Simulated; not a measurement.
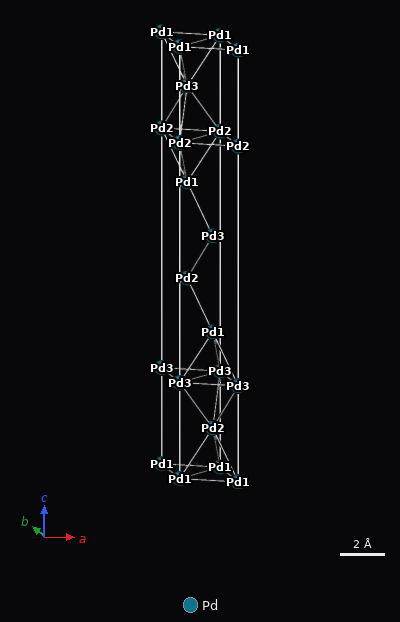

*The starting structure (ball-and-stick view of the cell 3 times as large as that of the calculation, set on its symmetry axes, seen slightly off an axis; atoms are numbered from 1 in the order of the input).*

Run report: Pd, geometry relaxation

- system: Pd (3 atoms in the cell)
- method: DFT PBE, scalar-relativistic, plane waves, PAW, no spin polarisation

The structure was made by swapping elements on the sites of another compound; it need not be a known phase. It belongs to a series of runs on one base structure; here: Ag -> Pd on all its sites, cell and atoms relaxed. Figures and captions count atoms from 1; the log counts them from 0 in places.

The program's output
```
basis.fft_grid_basis auto: the FFT boxes are laid along the combinations [[1, 0, -1], [0, 1, -1], [0, 0, 1]] of the cell's own vectors, 2.779, 2.779 and 7.076 Å long. The dense box has 20×20×48 points. Along the cell's own vectors, as sized, it would have 48×48×48, 5.76 times as many. Of the 12 symmetry operations that the crystal satisfies within crystal.symmetry.tolerance (time reversal apart; of a slab, those that keep its plane) the dense box along the cell's own vectors carries 12, and the one as laid loses 8 of those. basis.fft_grid_basis: typed keeps the cell's own vectors: state it where this run's energies or levels are differenced outside the engine with another run's, or held beside a run that keeps those vectors.
Engine: dft, aarch64-unknown-linux-gnu
Pseudopotentials: kind: paw
Pseudopotential: Pd, paw, valence charge 18, recommended cutoff 420 eV (normal), Pd.paw
Functional definition: PBE
  parameter kappa = 0.804
  parameter beta = 0.06672455060314922
  exchange = pbe_x(kappa = kappa, mu = beta*pi^2/3)
  correlation = pbe_c(beta = beta)
Crystal: 3 atoms, lattice volume = 46.088 Å³
Basis set: ecut = 420 eV, 905 PW (Γ), FFT grids on a1−a3, a2−a3, a3, exchange–correlation on 40×40×96 points (8 copies of the dense FFT grid, shifted against one another)
Bands: 33, of which v1, the nominal top of the filled ones, is band 27 counted from 1 (26 counted from 0)
Symmetry: 12 space group operations
Space group: R-3m (ITA 166), of the structure as read, at distance tolerance 3.6e-5 Å
k-points: 580 of 5832
Non-local potential: Pd, projectors of the file, l = 0: 2, l = 1: 2, l = 2: 2, l = 3: 1
PAW form: soft (Blöchl's): semilocal exchange-correlation on the pseudo side does not see the compensation charge
PAW one-centre angular grid: Pd, 590 points (default); XC on 64 Gauss nodes
Initial density: superposition of atomic densities (neutral atoms: chi_scale 0, normalization atom), corrected by the library's trained network
Initial wavefunctions: pseudopotential atomic-orbital guess
Functional: x = pbe(κ = 0.804, μ = 0.2195149727645171), c = pbe(β = 0.06672455060314922)
SCF iter   1: F=—  HF=-20918.506983 eV  |F-HF|=—  |Δ(HF+E_count)|=         —  Δρ=5.75e-3  dr2=1.47e-2  ethr=1.77e-3  ⟨swp⟩=5.3  Hψ=74156  notcnv=0
preconditioner: auto → Kerker (q_TF=auto, 2.801 Å⁻¹)  [metal: Δε(μ)=0.001 eV  Ē_g=9.091 eV  σ=0.100 eV  W_gap=0.01  n_scr=18 (ndim 8)  ℏωp=30.0 eV  f_vac=0.000  D(μ)=7.98/eV (n_scr^D=144)]
SCF iter   2: F=—  HF=-20918.507566 eV  |F-HF|=—  |Δ(HF+E_count)|=   5.84e-4  Δρ=2.73e-3  dr2=3.46e-3  ethr=2.72e-5  ⟨swp⟩=1.3  Hψ=24890  notcnv=0
SCF iter   3: F=—  HF=-20918.507819 eV  |F-HF|=—  |Δ(HF+E_count)|=   2.53e-4  Δρ=4.94e-4  dr2=3.10e-4  ethr=6.41e-6  ⟨swp⟩=1.0  Hψ=18649  notcnv=0
SCF iter   4: F=—  HF=-20918.507821 eV  |F-HF|=—  |Δ(HF+E_count)|=   2.00e-6  Δρ=1.37e-4  dr2=1.85e-5  ethr=5.75e-7  ⟨swp⟩=1.0  Hψ=18649  notcnv=0
SCF iter   5: F=—  HF=-20918.507837 eV  |F-HF|=—  |Δ(HF+E_count)|=   1.63e-5  Δρ=5.09e-5  dr2=4.53e-6  ethr=3.43e-8  ⟨swp⟩=1.2  Hψ=19876  notcnv=0
SCF iter   6: F=—  HF=-20918.507837 eV  |F-HF|=—  |Δ(HF+E_count)|=   1.60e-7  Δρ=1.37e-5  dr2=1.48e-7  ethr=8.38e-9  ⟨swp⟩=1.0  Hψ=18650  notcnv=0
SCF iter   7: F=-20918.507837 eV  HF=-20918.507837 eV  |F-HF|=1.46e-8  |Δ(HF+E_count)|=   3.17e-9  Δρ=4.92e-6  dr2=1.89e-8  ethr=1.85e-10  ⟨swp⟩=5.9  Hψ=62484  notcnv=0
SCF 1 converged in 7 iterations: F = -20918.507837 eV  dr2 = 1.89e-8
  greatest PAW one-centre occupation: 0.999 electrons in one spin orbital (limit 2), on the Pd atom at site 0 (counted from 0), in its partial waves of l = 0
relax step   1: F+E_penalty+E_count = -20918.50783679 eV  Δ(F+E_penalty+E_count) = +0.000e0 eV  max|allowed force component| = 6.179e-3 eV/Å  Δτ_max = 0.0000 Å  P = +0.033 GPa  Ω = 46.088 Å³  (7 SCF iters, dr2 threshold 1.00e-7 eV, accepted)
Crystal: 3 atoms, lattice volume = 46.109 Å³
Initial density: handed on by an earlier stage of this run
Initial wavefunctions: those handed on with the density
iter 1 solved again at ethr=1.58e-7 eV; its pass at ethr=3.10e-3 eV (dr2=8.55e-5 eV) is discarded
SCF iter   1: F=—  HF=-20918.507885 eV  |F-HF|=—  |Δ(HF+E_count)|=         —  Δρ=5.04e-4  dr2=4.72e-5  ethr=1.58e-7  ⟨swp⟩=2.0  Hψ=79820  notcnv=0
preconditioner: auto → Kerker (q_TF=auto, 2.801 Å⁻¹)  [metal: Δε(μ)=0.000 eV  Ē_g=9.079 eV  σ=0.100 eV  W_gap=0.00  n_scr=18 (ndim 8)  ℏωp=30.0 eV  f_vac=0.000  D(μ)=8.03/eV (n_scr^D=144)]
SCF iter   2: F=—  HF=-20918.507891 eV  |F-HF|=—  |Δ(HF+E_count)|=   5.52e-6  Δρ=1.88e-4  dr2=9.26e-6  ethr=8.73e-8  ⟨swp⟩=1.0  Hψ=19140  notcnv=0
SCF iter   3: F=—  HF=-20918.507889 eV  |F-HF|=—  |Δ(HF+E_count)|=   1.87e-6  Δρ=4.04e-5  dr2=7.48e-7  ethr=1.72e-8  ⟨swp⟩=1.0  Hψ=19140  notcnv=0
iter 4 did not close the SCF: its close was put off for the readings that it lacked (scf_convergence_deferred on its scf_iter line)
SCF iter   4: F=-20918.507889 eV  HF=-20918.507889 eV  |F-HF|=6.09e-9  |Δ(HF+E_count)|=   6.84e-8  Δρ=5.75e-6  dr2=1.13e-8  ethr=1.39e-9  ⟨swp⟩=1.0  Hψ=19246  notcnv=0
iter 5 did not close the SCF: its close was put off for the readings that it lacked (scf_convergence_deferred on its scf_iter line)
SCF iter   5: F=-20918.507889 eV  HF=-20918.507889 eV  |F-HF|=9.03e-9  |Δ(HF+E_count)|=   1.77e-9  Δρ=2.71e-6  dr2=9.78e-9  ethr=2.10e-11  ⟨swp⟩=2.0  Hψ=27753  notcnv=0
SCF iter   6: F=-20918.507889 eV  HF=-20918.507889 eV  |F-HF|=6.40e-10  |Δ(HF+E_count)|=  4.80e-10  Δρ=9.44e-7  dr2=7.90e-10  ethr=1.81e-11  ⟨swp⟩=1.3  Hψ=42141  notcnv=0
SCF 2 converged in 6 iterations: F = -20918.507889 eV  dr2 = 7.90e-10
relax step   2: F+E_penalty+E_count = -20918.50788871 eV  Δ(F+E_penalty+E_count) = -5.192e-5 eV  max|allowed force component| = 5.118e-3 eV/Å  Δτ_max = 0.0008 Å  P = -0.040 GPa  Ω = 46.109 Å³  energy of the carried Pulay correction = -8.000e-6 eV  (6 SCF iters, dr2 threshold 1.26e-7 eV, accepted)
Initial wavefunctions: pseudopotential atomic-orbital guess (no wavefunctions were taken with the density)
iter 1 solved again at ethr=4.19e-9 eV; its pass at ethr=3.10e-3 eV (dr2=2.27e-6 eV) is discarded
SCF iter   1: F=—  HF=-20918.507873 eV  |F-HF|=—  |Δ(HF+E_count)|=         —  Δρ=7.34e-5  dr2=5.25e-8  ethr=4.19e-9  ⟨swp⟩=3.6  Hψ=128931  notcnv=0
preconditioner: auto → Kerker (q_TF=auto, 2.801 Å⁻¹)  [metal: Δε(μ)=0.001 eV  Ē_g=9.080 eV  σ=0.100 eV  W_gap=0.00  n_scr=18 (ndim 8)  ℏωp=30.0 eV  f_vac=0.000  D(μ)=8.04/eV (n_scr^D=144)]
SCF iter   2: F=—  HF=-20918.507893 eV  |F-HF|=—  |Δ(HF+E_count)|=   2.06e-5  Δρ=3.74e-5  dr2=1.37e-8  ethr=9.72e-11  ⟨swp⟩=1.2  Hψ=19817  notcnv=0
iter 3 did not close the SCF: its close was put off for the readings that it lacked (scf_convergence_deferred on its scf_iter line)
SCF iter   3: F=-20918.507895 eV  HF=-20918.507895 eV  |F-HF|=7.28e-11  |Δ(HF+E_count)|=   1.94e-6  Δρ=4.77e-7  dr2=1.10e-10  ethr=2.53e-11  ⟨swp⟩=1.0  Hψ=19158  notcnv=0
iter 4 did not close the SCF: its close was put off for the readings that it lacked (scf_convergence_deferred on its scf_iter line)
SCF iter   4: F=-20918.507895 eV  HF=-20918.507895 eV  |F-HF|=2.91e-11  |Δ(HF+E_count)|=    0.00e0  Δρ=1.51e-7  dr2=2.79e-11  ethr=1.00e-12  ⟨swp⟩=1.0  Hψ=19140  notcnv=0
iter 5 did not close the SCF: its close was put off for the readings that it lacked (scf_convergence_deferred on its scf_iter line)
SCF iter   5: F=-20918.507895 eV  HF=-20918.507895 eV  |F-HF|=3.64e-12  |Δ(HF+E_count)|=  7.28e-12  Δρ=6.53e-8  dr2=8.19e-12  ethr=1.00e-12  ⟨swp⟩=1.0  Hψ=19140  notcnv=0
iter 6 did not close the SCF: its close was put off for the readings that it lacked (scf_convergence_deferred on its scf_iter line)
SCF iter   6: F=-20918.507895 eV  HF=-20918.507895 eV  |F-HF|=0.00e0  |Δ(HF+E_count)|=    0.00e0  Δρ=3.08e-8  dr2=1.65e-13  ethr=1.00e-12  ⟨swp⟩=1.0  Hψ=19140  notcnv=0
SCF iter   7: F=-20918.507895 eV  HF=-20918.507895 eV  |F-HF|=3.64e-12  |Δ(HF+E_count)|=    0.00e0  Δρ=1.12e-8  dr2=3.26e-14  ethr=1.00e-12  ⟨swp⟩=1.0  Hψ=40603  notcnv=0
SCF 3 converged in 7 iterations: F = -20918.507895 eV  dr2 = 3.26e-14
relax step   3: F+E_penalty+E_count = -20918.50789524 eV  Δ(F+E_penalty+E_count) = -6.525e-6 eV  max|allowed force component| = 5.105e-3 eV/Å  Δτ_max = 0.0000 Å  P = -0.040 GPa  Ω = 46.109 Å³  stress off target by 6.15e-2 GPa  SCF on the basis re-selected at this cell (its energy is not comparable with the rows above)  (7 SCF iters)
```

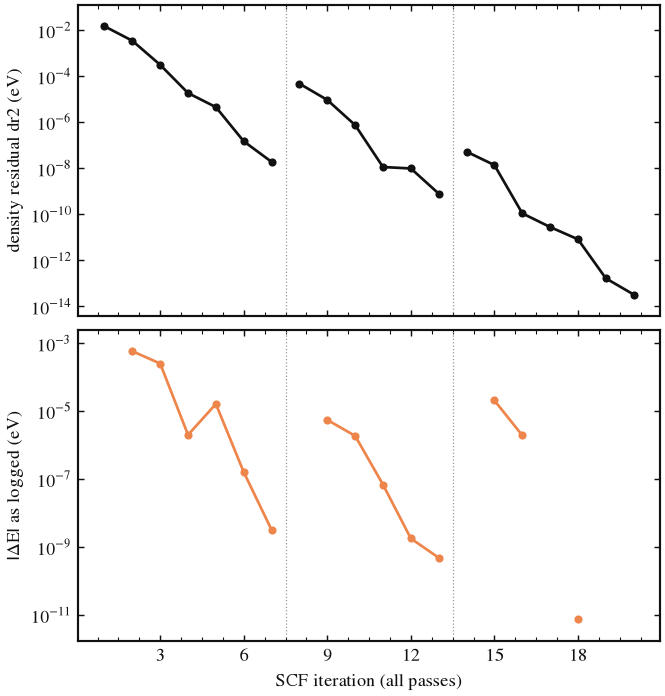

*Convergence of the self-consistent field: density residual dr2 and size of the energy change against the SCF iteration. The dotted lines part the SCF passes of the relaxation: geometry steps, rejected trials and re-solves on a re-selected basis.*

The passes take 7, 6 and 7 iterations.

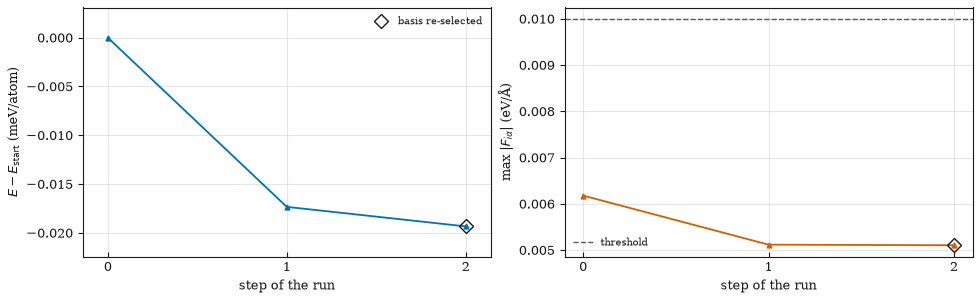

*Progress of the relaxation, step by step (the first geometry is step 0 here and step 1 in the log).*

Over 1 geometry step the energy falls by next to nothing (0.0 meV per atom). The largest force component goes from 0.0062 to 0.0051 eV/Å. The pressure goes from 0.03 to −0.04 GPa. The atoms keep their places relative to the cell (all moves are under 0.005 Å). The space group stays R-3m (No. 166). A last SCF at the same geometry on a re-selected plane-wave basis shifts the energy by next to nothing (0.0 meV per atom).

```
basis re-selected at this cell: Δ(F+E_penalty+E_count) = -6.525e-6 eV, ΔP = -0.000 GPa vs the last step (what re-selecting the basis moved, of the pressure what is left beyond the Pulay correction that the steps carried, after the strain that the cell walked since its last selection, with what the two solves' SCF thresholds leave and, on support functions, any second-order correction that the steps lacked; it is no measure of the basis error at this ecutwfc). This SCF's stress stands 6.15e-2 GPa from its target on what of the cell is left free (relax.cell.stress_tol is 1.00e-1 GPa) and its largest allowed force component is 5.11e-3 eV/Å (relax.f_tol is 1.00e-2 eV/Å): within both
SCF converged after 7 iterations
Free energy (F): -20918.507895 eV
Harris-Foulkes:  -20918.507895 eV  (|F-HF|=3.64e-12)
Internal energy: -20918.467707 eV  (E = F + TS)
E sigma→0 (E₀):  -20918.487801 eV
Entropy (-TS):   -0.040189 eV (-13.396 meV/atom)
Fermi energy:    18.758106 eV
--- Per-component energies (eV) ---
  E_band       = -458.715981
  E_kinetic    = 1539.414103
  E_local      = -5421.171566  (includes V_loc(G=0)·N_el)
  E_nonlocal   = 651.820131
  E_hartree    = 2196.671493
  E_xc         = -505.321934
  E_vxc        = -633.913907  (∫ρ·V_xc dr)
  E_paw        = -11250.701034  (= ΣΔE_a)
  E_vpaw       = -988.208359  (= ΣTr[D̂ρ^β])
  E_aug_tail   = 0.000635  (compensation charges beyond the density's cutoff)
  E_ewald      = -8129.179535
  E_smearing   = -0.040189  (= −TS)
  E_closure    = -0.000000  (closes the sum)
  Σ components = -20918.507895   (vs F -20918.507895, Δ=0.00e0)
--- Forces (eV/Å), atoms counted from 1 ---
  atom   1  Pd    -0.00000000     0.00000000     0.00000000
  atom   2  Pd    -0.00000000    -0.00000000     0.00510536
  atom   3  Pd    -0.00000000     0.00000000    -0.00510536
  max |Σ_I F_I| component: 4.63e-18 eV/Å
--- Stress (GPa, compression-positive) ---
       -0.061476       0.000000       0.000000
        0.000000      -0.061476      -0.000000
        0.000000      -0.000000       0.001881
  P = ⅓ Tr σ = -0.0404 GPa (-0.404 kbar)
--- Band table (eV; the first three rows and the last of 580) ---
  k-point 0: bands = ["-65.2435", "-65.2149", "-65.2075", "-31.0117", "-31.0079", "-30.8212", "-30.8212", "-30.8183", "-30.8183", "-30.7839", "-30.7839", "-30.7530", "11.9022", "13.8112", "13.8123", "16.0083", "16.0748", "16.0748", "16.2186", "16.2186", "16.3947", "16.3947", "17.1041", "17.1078", "17.3092", "17.3092", "18.1958", "18.1958", "18.3838", "18.3838", "29.5518", "29.6551", "35.4915"]
  k-point 1: bands = ["-65.2423", "-65.2142", "-65.2066", "-31.0143", "-31.0027", "-30.8300", "-30.8245", "-30.8238", "-30.8205", "-30.7928", "-30.7855", "-30.7544", "12.0015", "13.8896", "13.8988", "15.9707", "16.0166", "16.1312", "16.2226", "16.2802", "16.3098", "16.4458", "16.8252", "17.0086", "17.2707", "17.2732", "18.2057", "18.3842", "18.4413", "18.6541", "29.4293", "29.8812", "35.5557"]
  k-point 2: bands = ["-65.2386", "-65.2120", "-65.2041", "-31.0154", "-30.9956", "-30.8534", "-30.8428", "-30.8309", "-30.8271", "-30.8184", "-30.7901", "-30.7582", "12.2907", "14.1125", "14.1356", "15.7984", "15.8571", "16.0640", "16.2297", "16.2920", "16.4603", "16.5490", "16.5863", "16.7409", "17.1876", "17.1926", "18.2254", "18.3870", "18.8389", "19.2845", "29.3698", "30.2520", "35.5546"]
  k-point 579: bands = ["-65.2352", "-65.2306", "-65.2001", "-31.0937", "-30.8465", "-30.8325", "-30.8315", "-30.8315", "-30.7986", "-30.7986", "-30.7933", "-30.7933", "12.7735", "12.7862", "13.7462", "15.8162", "15.8550", "16.0757", "16.0757", "16.2336", "16.2336", "16.3522", "16.3522", "17.5561", "17.5561", "17.7667", "17.7667", "18.5937", "18.5937", "19.7218", "25.5232", "34.5683", "35.0696"]
--- Relaxed structure (2 steps of the walk, 2 accepted, 1 SCFs on fresh bases) ---
  F+E_penalty+E_count = -20918.50789524 eV   max|allowed force component| = 5.105e-3 eV/Å   (the final SCF, on the basis selected at the relaxed cell)
  cell:  # Å, volume = 46.1088 Å³
    - [1.3887995283255423, 0.8018237815124876, 6.901037147006652]
    - [-1.3887995283255423, 0.8018237815124876, 6.901037147006652]
    - [-3.1698167701723815e-34, -1.603647563075041, 6.901037147000836]
  atoms:
    - { symbol: Pd, position: [-3.495906685755321e-21, -3.495906685755163e-21, -3.4959066856462915e-21] }
    - { symbol: Pd, position: [0.777535835475435, 0.777535835475435, 0.777535835475435] }
    - { symbol: Pd, position: [0.2224641645245648, 0.2224641645245648, 0.2224641645245648] }
```

Trajectory as extended XYZ (Å, eV, eV/Å), 3 frames, from step=1 to step=3
```
3
Lattice="1.3894 0.8022 6.8919 -1.3894 0.8022 6.8919 0.0000 -1.6043 6.8919" Properties=species:S:1:pos:R:3:forces:R:3 step=1 energy=-20918.50784 pressure_GPa=0.03
Pd    0.0000    0.0000    0.0000    0.0000   0.0000   0.0000
Pd    0.0000    0.0000   16.0769    0.0000   0.0000  -0.0062
Pd    0.0000    0.0000    4.5988    0.0000   0.0000   0.0062
3
Lattice="1.3888 0.8018 6.9010 -1.3888 0.8018 6.9010 0.0000 -1.6036 6.9010" Properties=species:S:1:pos:R:3:forces:R:3 step=2 energy=-20918.50789 pressure_GPa=-0.04
Pd    0.0000    0.0000    0.0000    0.0000   0.0000   0.0000
Pd    0.0000    0.0000   16.0974    0.0000   0.0000   0.0051
Pd    0.0000    0.0000    4.6057    0.0000   0.0000  -0.0051
3
Lattice="1.3888 0.8018 6.9010 -1.3888 0.8018 6.9010 0.0000 -1.6036 6.9010" Properties=species:S:1:pos:R:3:forces:R:3 step=3 energy=-20918.50789 pressure_GPa=-0.04
Pd    0.0000    0.0000    0.0000    0.0000   0.0000   0.0000
Pd    0.0000    0.0000   16.0974    0.0000   0.0000   0.0051
Pd    0.0000    0.0000    4.6057    0.0000   0.0000  -0.0051
```

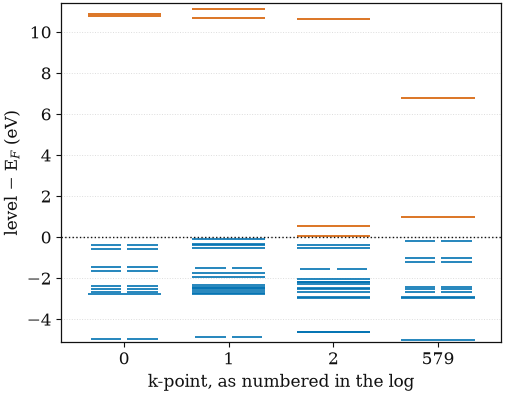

*Kohn–Sham levels near the Fermi level (dotted) at the few k-points that the log prints; levels within 0.02 eV of each other stand side by side.*

The system is metallic on the full mesh.

The run was set up as follows.

Input
```yaml
crystal:
  lattice:
    - [1.3894028822, 0.802172128, 6.8918835017]
    - [-1.3894028822, 0.802172128, 6.8918835017]
    - [0.0, -1.6043442561, 6.8918835017]
  atoms:
    - { symbol: Pd, position: [0.0, 0.0, 0.0] }
    - { symbol: Pd, position: [0.7775756423, 0.7775756423, 0.7775756423] }
    - { symbol: Pd, position: [0.2224243577, 0.2224243577, 0.2224243577] }
basis:
  ecutwfc: 420
kpoints:
  mp_grid: { grid: [18, 18, 18] }
hamiltonian:
  xc: pbe
scf:
  occupations: { method: gaussian, width: 0.1 }
output:
  forces: true
  stress: true
  eigenvalues: true
relax:
  adjacent_minimum: "off"
  f_tol: 0.01
  max_steps: 60
  cell: { stress_tol: 0.1 }
```

Launch command:
```bash
dft run input.yaml --threads 1 --pin off --max-ram 2560MiB --backend cpu --events-out ev --progress --plain --runs-dir out
```

Key numbers

- outcome: converged
- space group (tolerance 0.01 Å): R-3m (166)
- electrons treated: 54
- free energy: −20918.5079 eV
- Fermi energy: 18.758 eV
- gap on the k-point mesh: none (metallic)
- pressure: −0.04 GPa
- final volume: 46.11 Å³
- largest force (length of the vector) at the end: 0.005 eV/Å
- final cell: a = 7.085 Å, b = 7.085 Å, c = 7.085 Å, α = 22.61°, β = 22.61°, γ = 22.61°
- hardware: 1 thread of Arm Neoverse V1, 24 GiB of memory available, shared host
- wall time: 2 min
- peak memory: 0.83 GiB
